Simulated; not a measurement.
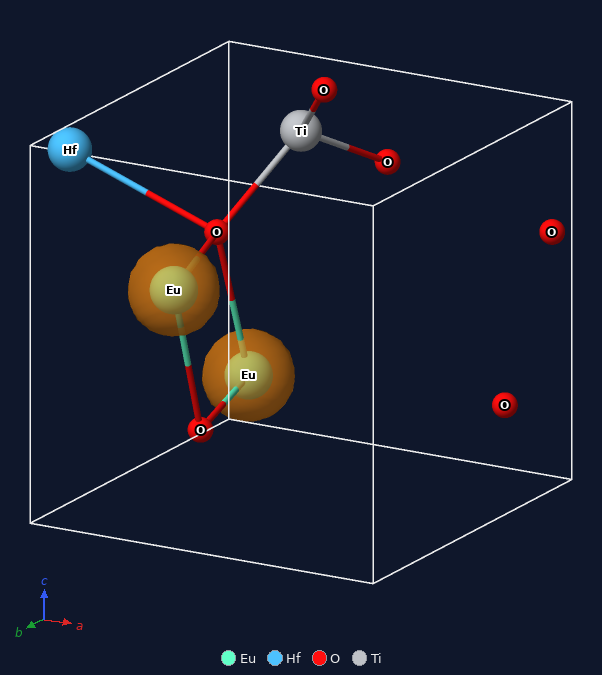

Figure. Eu2HfTiO6 (amorphous cell). Isosurface of the spin density (up minus down) at +1.5 e/Å³ (orange), seen at an oblique angle. Sticks mark near contacts.

Not relaxed (largest force 0.8 eV/Å); no Hubbard U on the f states and no spin–orbit coupling; spin-polarised.

These are results of an electronic-structure code, DFT PBE, scalar-relativistic, plane waves, PAW, not measurements.

> Where is the spin, and how is it ordered?

The largest spin moments sit on Eu: +6.4 μB (×2) in one cell of 10 atoms: parallel moments (a ferromagnetic arrangement) in this solution. The cell of the calculation (10 atoms) carries 13.7 μB of net spin moment.

Time and hardware: the PBE single point behind this (10 atoms in its input) took 19 s of wall time on 8 threads of Arm Neoverse V1, with a peak memory of 0.99 GiB. The host was shared with other jobs. The program was a development build.
